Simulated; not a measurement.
## Al₂Ru: single-point calculation (part 2 of 2)

Al₂Ru (slab, 24 atoms in the cell); DFT PBE, scalar-relativistic, plane waves, PAW, no spin polarisation; cutoff 420 eV, 8×7×1 k-mesh, Gaussian smearing of 0.1 eV. The structure derives from a Materials Project entry. It belongs to a series of runs on one base structure; here: repeats removed: -2.

Geometry of the input (Å; fractional positions):
```
4.4544  0.0000  0.0000
0.0000  4.7869  0.0000
0.0000  0.0000  30.1432
Al 0.5000  0.7503  0.2488
Al 0.0000  0.4662  0.2725
Ru 0.5000  0.2165  0.2934
Al 0.0000  0.9667  0.3142
Al 0.5000  0.6827  0.3379
Ru 0.0000  0.4329  0.3588
Al 0.5000  0.1832  0.3796
Al 0.0000  0.8991  0.4033
Ru 0.5000  0.6494  0.4242
Al 0.0000  0.3997  0.4450
Al 0.5000  0.1156  0.4687
Ru 0.0000  0.8659  0.4896
Al 0.5000  0.6162  0.5104
Al 0.0000  0.3321  0.5341
Ru 0.5000  0.0824  0.5550
Al 0.0000  0.8326  0.5758
Al 0.5000  0.5486  0.5995
Ru 0.0000  0.2988  0.6204
Al 0.5000  0.0491  0.6412
Al 0.0000  0.7650  0.6649
Ru 0.5000  0.5153  0.6858
Al 0.0000  0.2656  0.7066
Al 0.5000  0.9815  0.7303
Ru 0.0000  0.7318  0.7512
```

Output, continued
```
--- Forces (eV/Å), atoms counted from 1 ---
  atom   1  Al     0.00000000     0.24946616     0.70130399
  atom   2  Al     0.00000000    -0.78645939    -0.29488103
  atom   3  Ru     0.00000000    -0.19946995     0.54415500
  atom   4  Al     0.00000000     0.45851903    -0.51493316
  atom   5  Al     0.00000000     0.02844310    -0.13690422
  atom   6  Ru     0.00000000     0.11442057     0.11378249
  atom   7  Al     0.00000000     0.09132424    -0.31928989
  atom   8  Al     0.00000000    -0.03367006     0.00300520
  atom   9  Ru     0.00000000     0.02553411    -0.00068786
  atom  10  Al     0.00000000     0.03671311    -0.04561094
  atom  11  Al     0.00000000    -0.01700804     0.02858019
  atom  12  Ru     0.00000000     0.00436551    -0.04650897
  atom  13  Al     0.00000000     0.02594454     0.01538175
  atom  14  Al     0.00000000    -0.01248090     0.07365509
  atom  15  Ru     0.00000000    -0.01213388    -0.09698683
  atom  16  Al     0.00000000     0.01090987     0.05301783
  atom  17  Al     0.00000000    -0.08805672     0.34844718
  atom  18  Ru     0.00000000    -0.04784574    -0.20823890
  atom  19  Al     0.00000000     0.14211415     0.11416790
  atom  20  Al     0.00000000    -0.27223941     0.66826160
  atom  21  Ru     0.00000000    -0.01861907    -0.41056964
  atom  22  Al     0.00000000     0.14861390     1.02310971
  atom  23  Al     0.00000000    -0.51050165     0.42928512
  atom  24  Ru     0.00000000     0.66209685    -2.04145656
  max |Σ_I F_I| component: 8.50e-5 eV/Å
--- Stress (GPa, compression-positive) ---
       -1.274345       0.000000       0.000000
        0.000000      -1.949611       0.577987
        0.000000       0.577988      -1.659735
  P = ⅓ Tr σ = -1.6279 GPa (-16.279 kbar)
--- Band table (eV; the first three rows and the last of 20) ---
  k-point 0: bands = ["-67.2923", "-67.2800", "-67.2653", "-67.2176", "-67.1672", "-66.8685", "-66.7834", "-66.2925", "-37.4064", "-37.4009", "-37.3661", "-37.3595", "-37.3334", "-37.3275", "-37.2857", "-37.2808", "-37.2502", "-37.2366", "-37.2342", "-37.2226", "-37.2039", "-37.1797", "-37.1119", "-36.9698", "-36.9084", "-36.8271", "-36.8172", "-36.8148", "-36.8107", "-36.4075", "-36.3665", "-36.2407", "-5.3155", "-4.8263", "-4.1214", "-3.2397", "-2.2443", "-1.2744", "-1.0135", "-0.4171", "-0.1218", "-0.1117", "0.0261", "0.0465", "0.2477", "0.4265", "1.1732", "1.5620", "1.5702", "1.6143", "1.6864", "1.8047", "1.8506", "1.9352", "2.0991", "2.2583", "2.2825", "2.3654", "2.4212", "2.5118", "2.5257", "2.6095", "2.6892", "2.7371", "2.7860", "2.8659", "2.8705", "3.0143", "3.0712", "3.1651", "3.2795", "3.3374", "3.3805", "3.6374", "3.6997", "3.8466", "3.8600", "4.0915", "4.1052", "4.1277", "4.1751", "4.2500", "4.2984", "4.4370", "4.4802", "4.6732", "5.1879", "5.4225", "5.5535", "5.6399", "6.0412", "6.1560", "6.1786", "6.5278", "6.7527", "6.9952", "7.0879", "7.2805", "7.5255", "7.5666", "7.7851", "7.9193", "7.9283", "8.0140", "8.3214", "8.5484", "8.7189", "8.8992", "9.0436", "9.2596", "9.6074", "9.7607"]
  k-point 1: bands = ["-67.2923", "-67.2800", "-67.2653", "-67.2176", "-67.1672", "-66.8685", "-66.7834", "-66.2925", "-37.4064", "-37.4008", "-37.3661", "-37.3595", "-37.3334", "-37.3275", "-37.2857", "-37.2808", "-37.2502", "-37.2366", "-37.2344", "-37.2226", "-37.2040", "-37.1798", "-37.1120", "-36.9698", "-36.9085", "-36.8271", "-36.8173", "-36.8149", "-36.8107", "-36.4075", "-36.3665", "-36.2408", "-5.1743", "-4.6890", "-3.9923", "-3.1272", "-2.1665", "-1.2641", "-0.9638", "-0.8681", "-0.7086", "-0.4497", "-0.0731", "0.1167", "0.4233", "0.7320", "1.0689", "1.2372", "1.4103", "1.5871", "1.6433", "1.7927", "1.8461", "1.9506", "1.9985", "2.1549", "2.2523", "2.2677", "2.3968", "2.4423", "2.5958", "2.5980", "2.7652", "2.8108", "2.9194", "2.9817", "3.0553", "3.1206", "3.1352", "3.2173", "3.3032", "3.3045", "3.4083", "3.5691", "3.6983", "3.7594", "3.8819", "4.0481", "4.0877", "4.1041", "4.1321", "4.2328", "4.4359", "4.6512", "4.7297", "4.8693", "5.1949", "5.4275", "5.5452", "5.6880", "6.0145", "6.1323", "6.2509", "6.4156", "6.7464", "7.0144", "7.0870", "7.2553", "7.5025", "7.7395", "7.8223", "7.9227", "7.9904", "8.2272", "8.3448", "8.6907", "8.8111", "8.8568", "9.1338", "9.3273", "9.3942", "9.5363"]
  k-point 2: bands = ["-67.2923", "-67.2799", "-67.2653", "-67.2176", "-67.1672", "-66.8685", "-66.7834", "-66.2925", "-37.4065", "-37.4008", "-37.3661", "-37.3595", "-37.3334", "-37.3275", "-37.2857", "-37.2808", "-37.2502", "-37.2366", "-37.2350", "-37.2227", "-37.2042", "-37.1800", "-37.1122", "-36.9698", "-36.9086", "-36.8271", "-36.8174", "-36.8152", "-36.8106", "-36.4075", "-36.3665", "-36.2411", "-4.7598", "-4.2888", "-3.6257", "-2.8514", "-2.1366", "-1.8181", "-1.4820", "-1.2320", "-0.9571", "-0.8567", "-0.4700", "0.1456", "0.5450", "0.6851", "0.8285", "1.0381", "1.3997", "1.5045", "1.5708", "1.6733", "1.7469", "1.8369", "1.9309", "2.0848", "2.1089", "2.2290", "2.3779", "2.6131", "2.6259", "2.7695", "2.8361", "2.9341", "3.0182", "3.0737", "3.1092", "3.1641", "3.2624", "3.3835", "3.4252", "3.4326", "3.5178", "3.6197", "3.7075", "3.8324", "3.8449", "3.9547", "4.0923", "4.1531", "4.1724", "4.4516", "4.6037", "4.6401", "4.6611", "4.7433", "4.9946", "5.5313", "5.6368", "5.6642", "5.8453", "5.8581", "6.3382", "6.4877", "6.7839", "6.9147", "7.2608", "7.3300", "7.6324", "7.9203", "7.9879", "8.1340", "8.1684", "8.2866", "8.4528", "8.5897", "8.6411", "8.8087", "8.8486", "8.8989", "8.9630", "9.2045"]
  k-point 19: bands = ["-67.2904", "-67.2809", "-67.2657", "-67.2178", "-67.1672", "-66.8685", "-66.7834", "-66.2924", "-37.4143", "-37.4142", "-37.3680", "-37.3655", "-37.3273", "-37.3268", "-37.2808", "-37.2791", "-37.2478", "-37.2358", "-37.2294", "-37.2258", "-37.2051", "-37.1806", "-37.1124", "-36.9711", "-36.9080", "-36.8282", "-36.8172", "-36.8150", "-36.8100", "-36.4070", "-36.3672", "-36.2410", "-2.4507", "-2.4494", "-2.1376", "-2.1331", "-1.8700", "-1.7831", "-1.5053", "-1.2162", "-0.8997", "-0.8446", "-0.7162", "-0.6874", "-0.3346", "-0.1077", "-0.0819", "0.1677", "0.5707", "0.8218", "1.0438", "1.0566", "1.1606", "1.5600", "1.9910", "2.0041", "2.3194", "2.3738", "2.5537", "2.5545", "2.6072", "2.6652", "2.7283", "2.7411", "2.7688", "2.7837", "2.8794", "2.9520", "2.9883", "2.9927", "3.0868", "3.1105", "3.1960", "3.2181", "3.4017", "3.4019", "3.6291", "3.7458", "3.8703", "3.8749", "3.9122", "3.9845", "4.0475", "4.2677", "4.3307", "4.5078", "4.5194", "4.5378", "4.8613", "5.1059", "5.5304", "5.6319", "5.6899", "5.8335", "5.9183", "5.9689", "6.2415", "6.3890", "7.0252", "7.3983", "8.0063", "8.1173", "8.4916", "8.5423", "8.9416", "9.2476", "9.3491", "9.3774", "9.9568", "10.1742", "10.5383", "10.5802"]
```

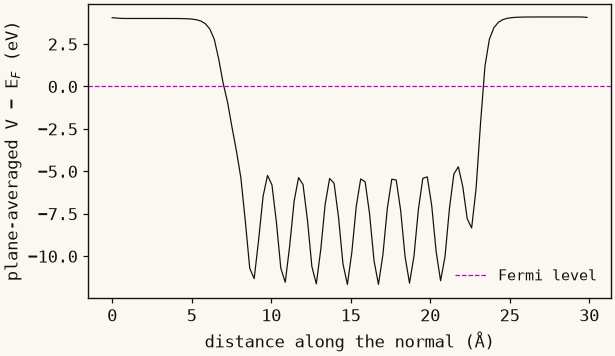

*Plane average of the electrostatic potential energy of an electron across the cell, from the Fermi level.*

The vacuum level lies 4.09 eV above the Fermi level on the upper side and 4.00 eV on the lower.

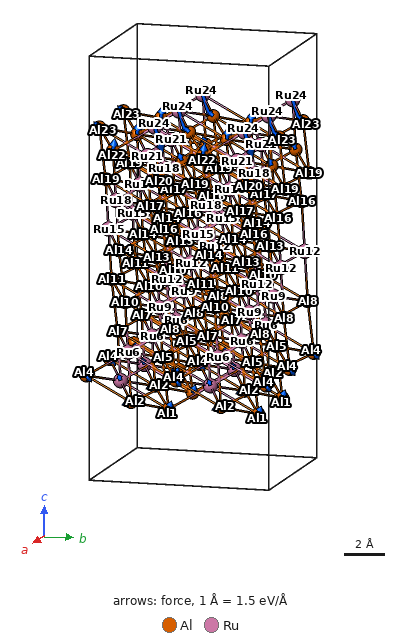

*Forces on the atoms as blue arrows (ball-and-stick view of the 2 × 2 repeat of the cell, with the vacuum cut short, seen slightly off an axis; atoms are numbered from 1 in the order of the input); the smallest are left out.*

The largest act on Ru24 (2.15 eV/Å); Al22 (1.03 eV/Å); Al2 (0.84 eV/Å); Al1 (0.74 eV/Å), among others. The geometry is not a stationary point of this energy.

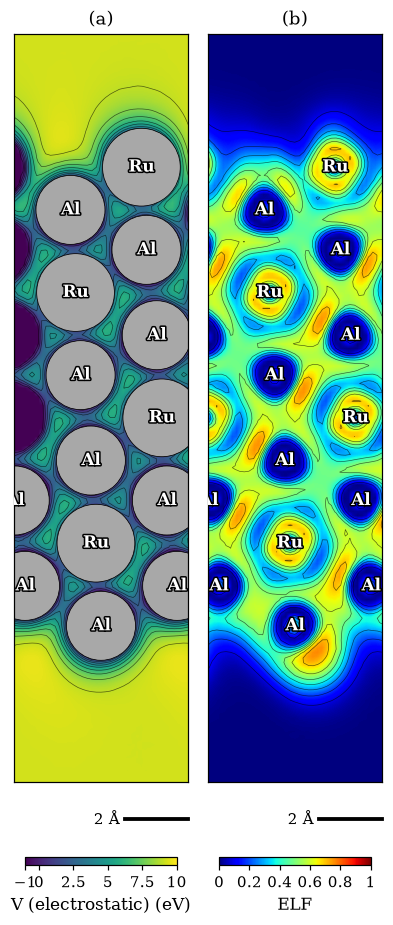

*(a) electrostatic potential (local pseudopotential plus Hartree) felt by an electron; (b) electron localisation function on the (100) plane of the calculation cell, a cut from vacuum to vacuum. Grey discs, where drawn, cover atomic cores.*

The section cuts through Al and Ru sites. Al–Ru (2.60 Å): the ELF is about 0.35 at the midpoint; no shared electron pair. Al–Al (2.71 Å): the ELF peaks at about 0.65 between the atoms. Al–Ru (2.89 Å): the ELF is about 0.50 at the midpoint; no localised pair between them. The strong features right at Ru lie inside the PAW spheres (semicore, d or f shells) and say nothing about bonding. In a PAW calculation such maps are meaningful between the atoms, not at the nuclei.

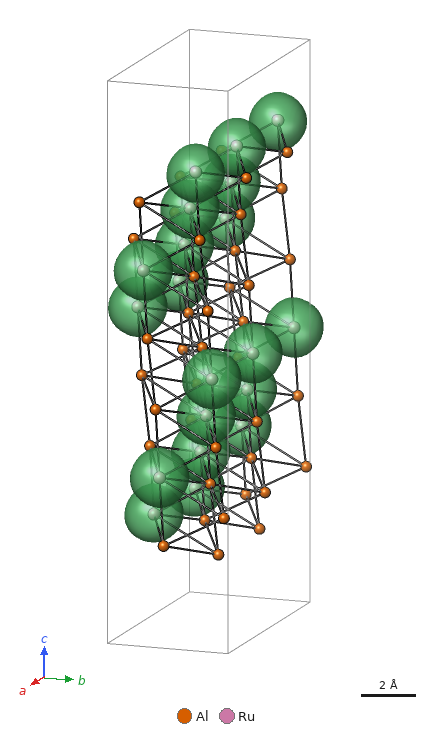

*Isosurface of the valence charge density (pseudo) at 0.5 e/Å³ (green), seen slightly off an axis. Sticks mark near contacts.*

At this value the density breaks into separate islands; it holds about 60 % of the electrons treated as valence (semicore included). It is pinched off along the Al–Ru (2.60 Å), Al–Al (2.70 Å) and Al–Ru (2.89 Å) contacts. On the grid the lowest density along these lines, outside the cores, is 0.27 e/Å³ (Al–Ru, 2.60 Å), 0.24 e/Å³ (Al–Al, 2.70 Å) and 0.24 e/Å³ (Al–Ru, 2.89 Å).

Time and hardware: the PBE single point behind this (24 atoms in its input) took 89 s of wall time on 2 threads of Intel Xeon 6975P-C (Granite Rapids), with a peak memory of 1.8 GiB. Launch command: `dft run input.yaml --threads 2 --pin off --max-ram 5120MiB --backend cpu --events-out ev --progress --plain --runs-dir out`. The host was shared, and the program was a development build.
